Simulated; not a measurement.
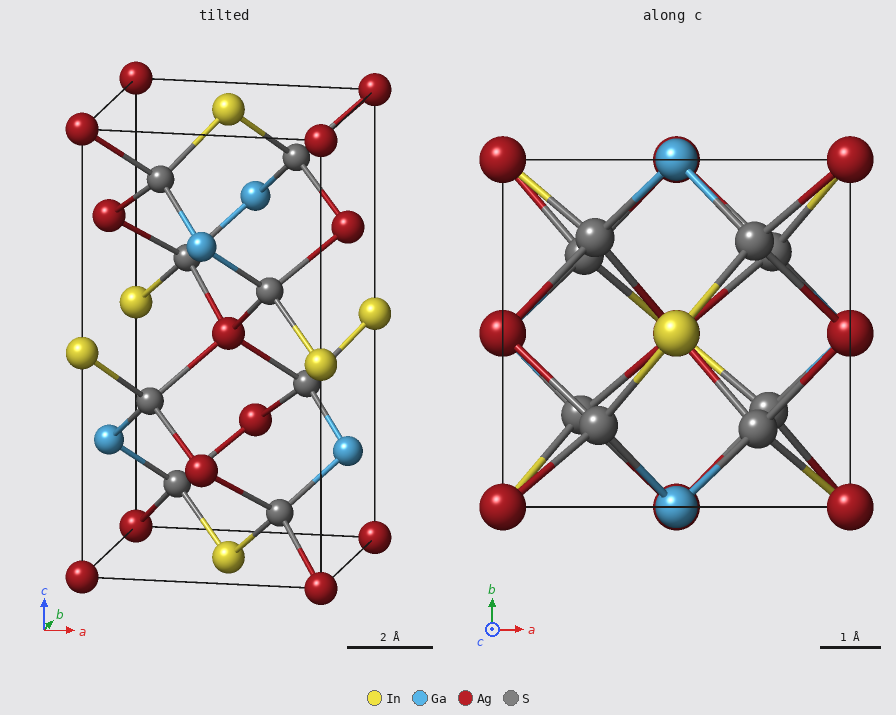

Drawn in the ball-and-stick manner and seen slightly off an axis and along the c axis. The conventional unit cell is drawn as a box.

InGaAg₂S₄, space group I-4 (No. 82), a = 5.818 Å, b = 5.818 Å, c = 10.891 Å, α = 90.00°, β = 90.00°, γ = 90.00°. Starting structure: a structure listed in the Materials Project. Earlier steps of the study, as a rule a relaxation of our own, may have changed the cell and positions, so they can lie some per cent off the listed ones. A calculation with the program used it as input.

This one geometry was computed with an electronic-structure code (DFT, plane waves, PAW) at five levels of theory: PBE with spin-orbit coupling, PBE0, PBE, HSE06 and r2SCAN. It was relaxed beforehand with r2SCAN.

Which level gives the highest pressure at this volume, and what does that say about its equilibrium volume?

Highest: PBE with spin-orbit coupling (1.8 GPa) and PBE (1.8 GPa), which points to the largest equilibrium volume. Lowest, with the smallest volume: PBE0 (0.3 GPa), HSE06 (0.5 GPa) and r2SCAN (0.0 GPa). Levels within 0.5 GPa of each other can't be told apart.

How does the band gap change with the level of theory?

PBE with spin-orbit coupling: a gap of 0.72 eV, direct; PBE: a gap of 0.73 eV, direct; r2SCAN: a gap of 1.17 eV, direct; HSE06: a gap of 1.83 eV, direct; PBE0: a gap of 2.48 eV, direct.

Collect the results in a table.

| level | cutoff (eV) | k-mesh of the run's cell | gap (eV) | pressure (GPa) |
| --- | --- | --- | --- | --- |
| PBE with spin-orbit coupling | 420 | 6×6×6 | 0.72 | 1.8 |
| PBE0 | 420 | 4×4×4 | 2.48 | 0.3 |
| PBE | 420 | 6×6×6 | 0.73 | 1.8 |
| HSE06 | 420 | 4×4×4 | 1.83 | 0.5 |
| r2SCAN | 500 | 6×6×6 | 1.17 | 0.0 |

Gaps are taken on the k-mesh, the band path or extra points of each run.

Cost: 5 timed runs behind this (inputs of 8 atoms) took 32 s to 6.3 min of wall time each (median 2.5 min), on 4 threads of Arm Neoverse N1. Among them: PBE band structure, 32 s; r2SCAN single point, 38 s; PBE0 single point, 6 min; HSE06 single point, 6.3 min. Launch command: `dft run input.yaml --threads 4 --pin off --max-ram 5529MiB --backend cpu --events-out ev --progress --plain --runs-dir out`. Each time covers all that its run computed. The hosts were shared, and the program was a development build.
